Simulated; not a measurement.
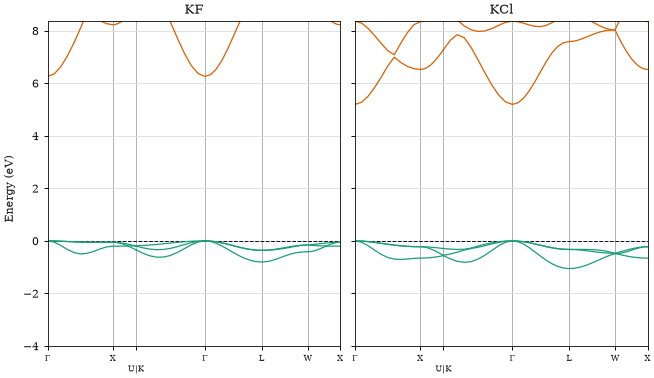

Band structures of two compounds with space group Fm-3m and 2 atoms in the cell that differ in one element, each in its own cell. Zero is the valence-band top, or the Fermi level for a metal. Level of theory: DFT, PBE, plane waves, PAW, no spin polarisation.

> What does putting Cl in place of F do to the gap?

Gaps along the path: KF 6.26 eV (direct), at 18.8 Å³ per atom; KCl 5.19 eV (direct), at 31.1 Å³ per atom. Going from F to the heavier Cl narrows the gap by 1.06 eV.

Time and hardware: of two timed runs behind this (PBE band structure), the shorter took 0.88 s of wall time and the longer 0.89 s, on 2 threads of AMD EPYC 7R13 (Zen 3). Shared hosts; development build.
